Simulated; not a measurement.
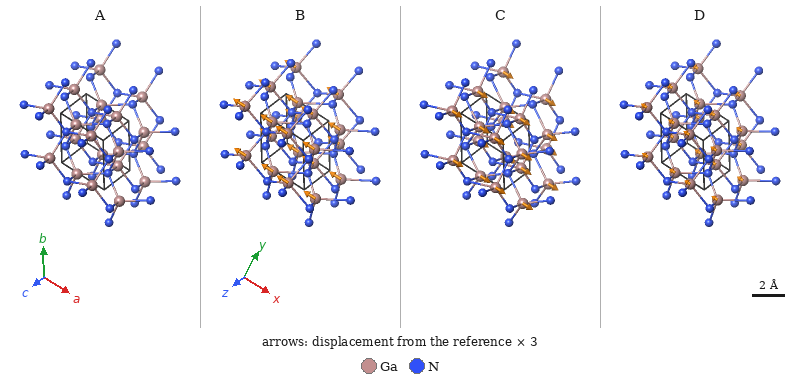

A scan of a crystal of GaN (P6_3mc): the whole Ga sublattice is shifted rigidly, along Cartesian [1 0 0], all else fixed. Style: ball-and-stick. Shown: the cell of the calculation, repeated 2 × 2 × 2 with one cell outlined, along the c axis, with a slight tilt. Orange arrows: displacements from the reference.

These are results of DFT PBE, scalar-relativistic, plane waves, PAW, not measurements. Settings: plane-wave cutoff 420 eV; k-point mesh 12 × 12 × 6; occupations gaussian; smearing width 0.05 eV; no spin polarisation. Energies (free energies at the smearing named) are counted from the relaxed crystal.

Rank the frames from lowest to highest energy.

Lowest first: A (the displacement 0.00 Å, 0 meV/cell), D (the displacement −0.15 Å, 270 meV/cell), C (the displacement 0.2625 Å, 858 meV/cell), B (the displacement −0.30 Å, 1139 meV/cell). Over the whole scan: of the computed points the lowest is at the displacement 0.00 Å, 0 meV/cell. A fit over the points gives a curvature at zero of about 24 eV/Å² per cell. The well is symmetric. At the highest point the shortest interatomic distance is 1.73 Å, against 1.97 Å in the reference. The distortion takes the space group from P6_3mc to Cc.

Run times: 9 of the runs behind this (PBE single point; inputs of 4 atoms) took 2.7 to 11 s of wall time each (median 10 s), on 1 to 2 threads of Arm Neoverse V2 or Intel Xeon 6975P-C (Granite Rapids). The hosts were shared, so the times are rough. The program was a development build.
